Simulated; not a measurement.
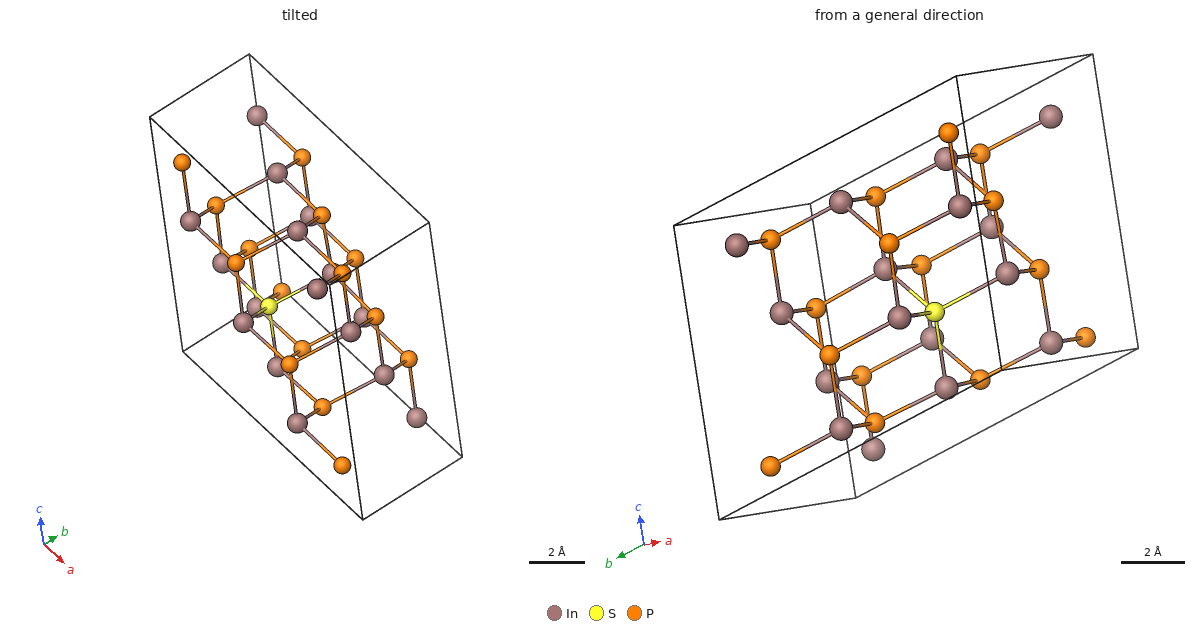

View slightly off an axis and from a general direction, drawn as a ball-and-stick model. The wireframe shows the supercell. The host is InP, in a cell of 32 sites, and the cell carries a charge of -1.

Question: Name the defect and give its surroundings.

Answer: Sulfur on a phosphorus site (a substitutional impurity). It is bonded to four In in a tetrahedral arrangement at about 2.7 Å.

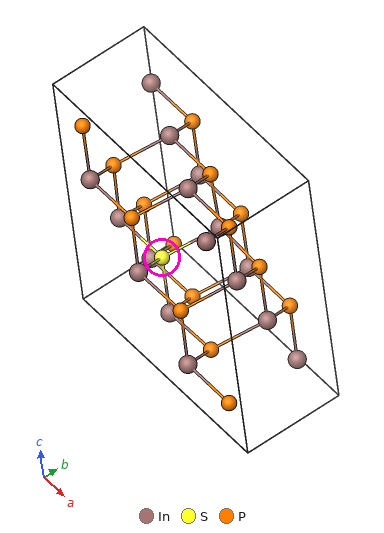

The same cell with a ring at the defect's site.

The atoms were relaxed in the host's cell with DFT PBE, scalar-relativistic, plane waves, PAW.

The PBE relaxation behind this (32 atoms in its input) took 14 s (wall time) on 4 threads of Intel Xeon 6975P-C (Granite Rapids), with a peak memory of 1.8 GiB. The machine was shared with other jobs. The program was a development build.
